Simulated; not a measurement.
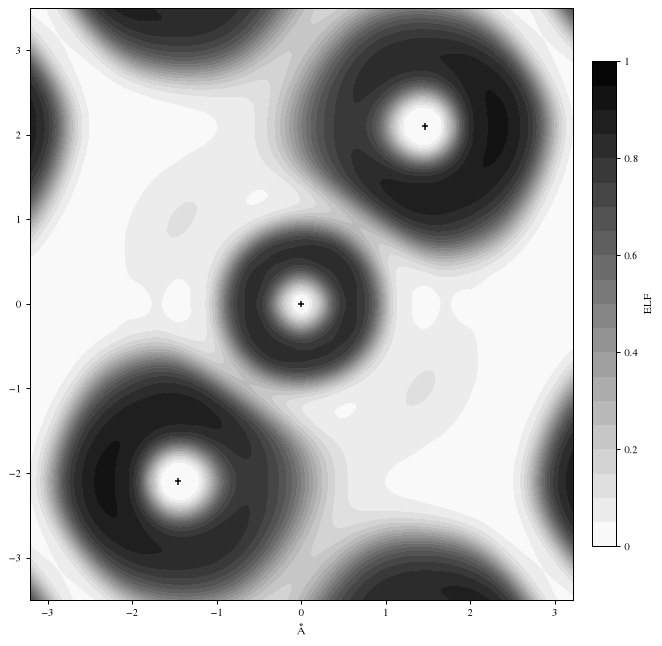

The electron localisation function on a plane through atoms (crosses mark nuclei in the plane).

Theory: DFT PBE+D3(BJ), scalar-relativistic, plane waves, PAW.

Candidates:
A. ZrS₂, a = 3.64 Å, b = 3.64 Å, c = 5.72 Å, α = 90.00°, β = 90.00°, γ = 120.00°. Space group P-3m1; a cell that goes back to a database of computed crystals (as listed there, or changed since), not necessarily the ambient phase.
B. PtSe₂, a = 3.77 Å, b = 3.77 Å, c = 4.82 Å, α = 90.00°, β = 90.00°, γ = 120.00°. Space group P-3m1.

Which candidate gave the map?

Answer. Candidate A: ZrS₂ on the (110) plane of the conventional cell, which holds Zr and S. Zr–S (2.56 Å): the ELF peaks at about 0.85 in the valence shell of S, 0.8 Å from its nucleus, and is about 0.40 at the midpoint.

Of two timed runs behind this (PBE+D3(BJ) cell relaxation; inputs of 3 atoms), the shorter took 4.6 s of wall time and the longer 1.7 min, on one thread of Arm Neoverse V2 or Intel Xeon 6975P-C (Granite Rapids). The hosts were shared with other jobs. The program was a development build.
